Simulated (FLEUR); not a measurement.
# Energy of NbRh along an even scaling of the cell

System: NbRh (P4/mmm, 2 atoms in the cell).
Method: Kohn-Sham DFT of a periodic cell, LDA, all-electron, no spin polarisation (FLEUR MaX-R8.1 (later development tree)).

The 5 runs differ only in the geometry, by an even scaling of the cell at fixed fractional positions. The structure derives from an entry of the Crystallography Open Database.

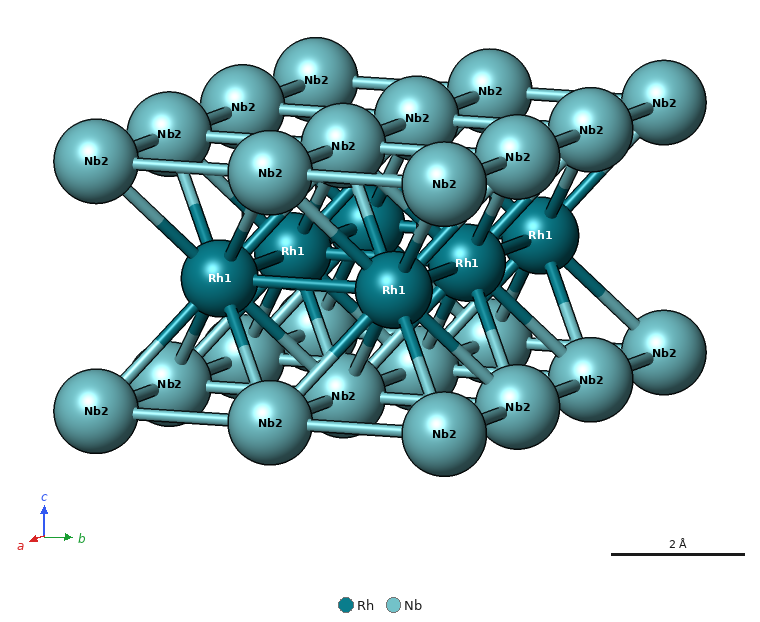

Figure 1. The structure of run 3 (ball-and-stick view of the cell of the calculation, repeated 3 × 2 × 1, seen slightly off an axis; atoms are numbered from 1 in the order of the input). An atom can appear more than once, as a periodic image.

## Input of run 3
```
<?xml version="1.0" encoding="UTF-8" standalone="no"?>
<fleurInput fleurInputVersion="0.39">
   <comment>
      NbRh                                                                                                
   </comment>
   <calculationSetup>
      <cutoffs Kmax="4.17" Gmax="12.9" GmaxXC="12.9" numbands="0"/>
      <scfLoop itmax="60" minDistance="0.00001" maxIterBroyd="15" imix="Anderson" alpha="0.05" precondParam="0.0" spinf="2.0" sdNocoIR="T"/>
      <coreElectrons ctail="T" frcor="F" kcrel="0" coretail_lmax="0"/>
      <xcFunctional name="vwn" relativisticCorrections="F"/>
      <magnetism jspins="1"/>
      <soc l_soc="F" theta="0.0" phi="0.0" spav="F"/>
      <expertModes spex="0" secvar="F"/>
      <geometryOptimization l_f="F" forcealpha="1.0" forcemix="BFGS" epsdisp="0.00001" epsforce="0.00001"/>
      <ldaU l_linMix="F" mixParam="0.05" spinf="1.0"/>
   </calculationSetup>
   <cell>
      <bzIntegration valenceElectrons="30.0" mode="hist" fermiSmearingEnergy="0.00183747">
         <kPointListSelection listName="default-1"/>
         <!-- k-points included here -->
         <xi:include xmlns:xi="http://www.w3.org/2001/XInclude" href="kpts.xml"> </xi:include>
      </bzIntegration>
      <!-- symmetry operations included here -->
      <xi:include xmlns:xi="http://www.w3.org/2001/XInclude" href="sym.xml"> </xi:include>
      <bulkLattice scale="1.0000000000">
         <bravaisMatrix>
            <row-1>    5.3706016461132000     0.0000000000000000     0.0000000000000000</row-1>
            <row-2>    0.0000000000000000     5.3706016461132000     0.0000000000000000</row-2>
            <row-3>    0.0000000000000000     0.0000000000000000     7.1979668086014001</row-3>
         </bravaisMatrix>
      </bulkLattice>
   </cell>
   <atomSpecies>
      <species name="Rhodium (Rh)" element="Rh" atomicNumber="45">
         <mtSphere radius="2.35" gridPoints="801" logIncrement="0.016"/>
         <atomicCutoffs lmax="10" lnonsphr="10"/>
         <electronConfig flipSpins="F">
            <coreConfig>(1s1/2) (2s1/2) (2p1/2) (2p3/2) (3s1/2) (3p1/2) (3p3/2) (3d3/2) (3d5/2)</coreConfig>
            <valenceConfig>(4s1/2) (4p1/2) (4p3/2) (5s1/2) (4d3/2) (4d5/2)</valenceConfig>
            <stateOccupation state="(5s1/2)" spinUp="0.500000" spinDown="0.500000"/>
            <stateOccupation state="(4d3/2)" spinUp="1.600000" spinDown="1.600000"/>
            <stateOccupation state="(4d5/2)" spinUp="2.400000" spinDown="2.400000"/>
         </electronConfig>
         <energyParameters s="5" p="5" d="4" f="4"/>
         <lo type="SCLO" l="0" n="4" eDeriv="0"/>
         <lo type="SCLO" l="1" n="4" eDeriv="0"/>
         <lo type="SCLO" l="1" n="4" eDeriv="1"/>
         <lo type="SCLO" l="2" n="4" eDeriv="2"/>
         <lo type="SCLO" l="3" n="4" eDeriv="2"/>
      </species>
      <species name="Niobium (Nb)" element="Nb" atomicNumber="41">
         <mtSphere radius="2.35" gridPoints="801" logIncrement="0.016"/>
         <atomicCutoffs lmax="10" lnonsphr="10"/>
         <electronConfig flipSpins="F">
            <coreConfig>(1s1/2) (2s1/2) (2p1/2) (2p3/2) (3s1/2) (3p1/2) (3p3/2) (3d3/2) (3d5/2)</coreConfig>
            <valenceConfig>(4s1/2) (4p1/2) (4p3/2) (5s1/2) (4d3/2) (4d5/2)</valenceConfig>
            <stateOccupation state="(5s1/2)" spinUp="0.500000" spinDown="0.500000"/>
            <stateOccupation state="(4d3/2)" spinUp="0.800000" spinDown="0.800000"/>
            <stateOccupation state="(4d5/2)" spinUp="1.200000" spinDown="1.200000"/>
         </electronConfig>
         <energyParameters s="5" p="5" d="4" f="4"/>
         <lo type="SCLO" l="0" n="4" eDeriv="0"/>
         <lo type="SCLO" l="1" n="4" eDeriv="0"/>
         <lo type="SCLO" l="1" n="4" eDeriv="1"/>
         <lo type="SCLO" l="2" n="4" eDeriv="2"/>
         <lo type="SCLO" l="3" n="4" eDeriv="2"/>
      </species>
   </atomSpecies>
   <atomGroups>
      <atomGroup species="Rhodium (Rh)">
         <relPos label="                   1">1.000/2.000 1.000/2.000 1.000/2.000</relPos>
         <force calculate="T" relaxXYZ="TTT"/>
      </atomGroup>
      <atomGroup species="Niobium (Nb)">
         <relPos label="                   2">.0000000000 .0000000000 .0000000000</relPos>
         <force calculate="T" relaxXYZ="TTT"/>
      </atomGroup>
   </atomGroups>
   <output dos="F" band="F" slice="F">
      <checks vchk="F" cdinf="F"/>
      <bandDOS minEnergy="-.5*Htr" maxEnergy="0.5*Htr" sigma="0.015" storeEVData="T"/>
      <vacuumDOS vacdos="F" integ="F" star="F" nstars="0" locx1="0.0" locy1="0.0" locx2="0.0" locy2="0.0" nstm="0" tworkf="0.0"/>
      <unfoldingBand unfoldBand="F" supercellX="1" supercellY="1" supercellZ="1"/>
      <plotting iplot="0" polar="F">
         <plot TwoD="T" vec1="  1.0  0.0  0.0" vec2="  0.0  1.0  0.0" vec3="  0.0  0.0  1.0" zero="  0.0  0.0  0.0" file="plot"/>
      </plotting>
      <chargeDensitySlicing numkpt="0" minEigenval="0.0" maxEigenval="0.0" nnne="0" pallst="F"/>
      <specialOutput eonly="F"/>
      <moessbauerParams electricFieldGradient="T" isomerShift="T" coreHyperfine="T" valenceHyperfine="T"/>
      <magneticCircularDichroism mcd="F" energyLo="-10.0" energyUp="0.0"/>
   </output>
  <!-- We include the file relax.xml here to enable relaxations (see documentation) -->
  <xi:include xmlns:xi="http://www.w3.org/2001/XInclude" href="relax.xml"> <xi:fallback/> </xi:include>
</fleurInput>
```

Command:
```bash
inpgen -f crystal.txt -profile fastHighL; fleur_MPI
```

Lattice vectors (Å) and fractional positions of run 3:
```
   2.842000    0.000000    0.000000
   0.000000    2.842000    0.000000
   0.000000    0.000000    3.809000
Rh  0.500000  0.500000  0.500000
Nb  0.000000  0.000000  0.000000
```

Run 4 has the same physical settings and fractional positions; its lattice vectors (Å) are:
```
   2.879399    0.000000    0.000000
   0.000000    2.879399    0.000000
   0.000000    0.000000    3.859124
```

## Results, with one run withheld

```tsv
run	volume per atom (Å³)	free energy per atom, from the lowest run given (meV)
1	14.460	13.83
2	14.767	0.00
3	15.383	4.54
4	15.998	?
5	16.306	75.75
```

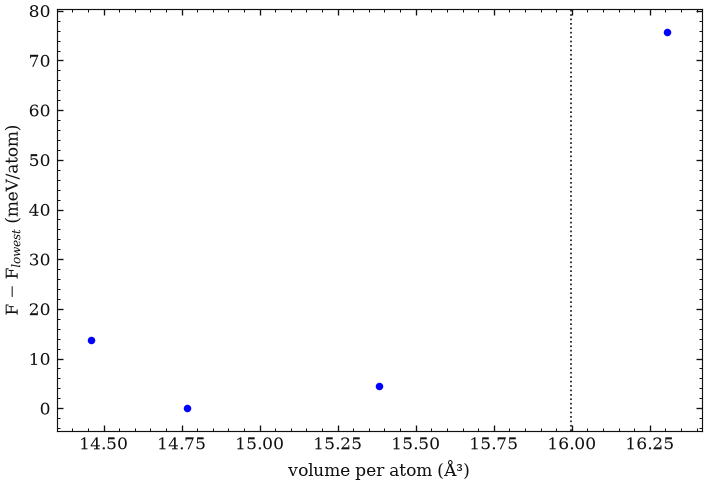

Figure 2. Free energy per atom of the runs given; the dotted line marks run 4.

Fit the runs given and predict run 4.

A quadratic polynomial in V^(−2/3) (the Birch–Murnaghan form), fitted to the 4 runs given, misses them by at most 0.12 meV per atom. With x = V^(−2/3) − 0.16295 Å⁻², it reads F = −0.83596 − 2881.1 x + 9.9777e+05 x² (meV per atom). At run 4 it gives 44.46 meV per atom, and the run itself gives 44.67. The fit has its minimum at 15.003 Å³ per atom, where V d²F/dV² gives 256 GPa. Cell shape and fractional positions are held, so this is the stiffness under even scaling; the relaxed bulk modulus wasn't computed.

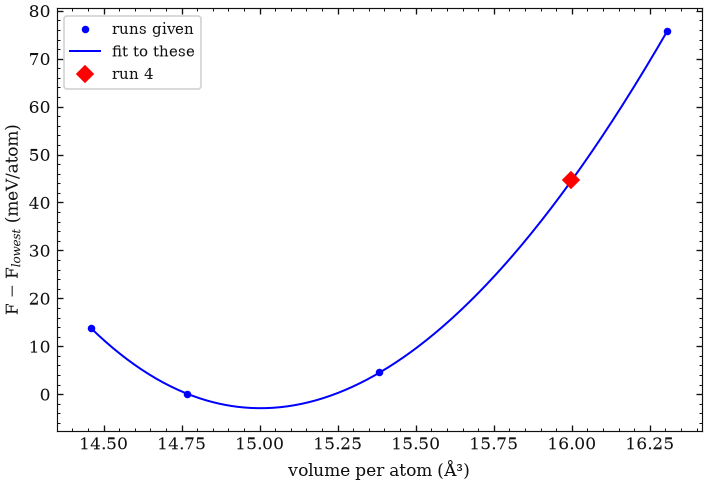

Figure 3. The fit and the withheld run.

## Output (run 4)
```
Welcome to FLEUR        (www.flapw.de)
      MaX-Release 8.1          (www.max-centre.eu)

 ========== k-point set info ==========
 Selected k-point list: default-1
 k-point list type: mesh
 9 x 9 x 7
 Number of k points: 60

 ------------Calculation Setup---------------------------
 Number of MPI-tasks      :            1
 Number of PE/node        :            1
 Number of OMP-threads    :            1
 Most efficient MPI parallelization for:
           1           2           3           4           5           6          10          12          15          20          30          60
 Additional eigenvalue parallelization possible
 Number of basis functions:          343
 Approximate size of matrices (H+S) per k-point:         0.002 GB
 --------------------------------------------------------

 Iteration:     1   Distance:      15.35857629 me/bohr^3

 Iteration:     2   Distance:      13.96667702 me/bohr^3

 Iteration:     3   Distance:       5.54372531 me/bohr^3

 Iteration:     4   Distance:       4.27188251 me/bohr^3

 Iteration:     5   Distance:       3.92795746 me/bohr^3

 Iteration:     6   Distance:       0.83063439 me/bohr^3

 Iteration:     7   Distance:       0.73931601 me/bohr^3

 Iteration:     8   Distance:       0.10223369 me/bohr^3

 Iteration:     9   Distance:       0.08771119 me/bohr^3

 Iteration:    10   Distance:       0.02710244 me/bohr^3

 Iteration:    11   Distance:       0.00556794 me/bohr^3

 Iteration:    12   Distance:       0.00382126 me/bohr^3

 Iteration:    13   Distance:       0.00045929 me/bohr^3

 Iteration:    14   Distance:       0.00040995 me/bohr^3

 Iteration:    15   Distance:       0.00002996 me/bohr^3

 Iteration:    16   Distance:       0.00002789 me/bohr^3

 Iteration:    17   Distance:       0.00001303 me/bohr^3

 Iteration:    18   Distance:       0.00000872 me/bohr^3

 ********************************************************************
 Run finished successfully
 Stop message:
   all done
 ********************************************************************
```

Time and hardware: 5 timed runs behind this (LDA equation of state; inputs of 2 atoms) needed 47 to 53 s of wall time each (median 50 s), on one thread of Arm Neoverse V2. The hosts were shared with other jobs.
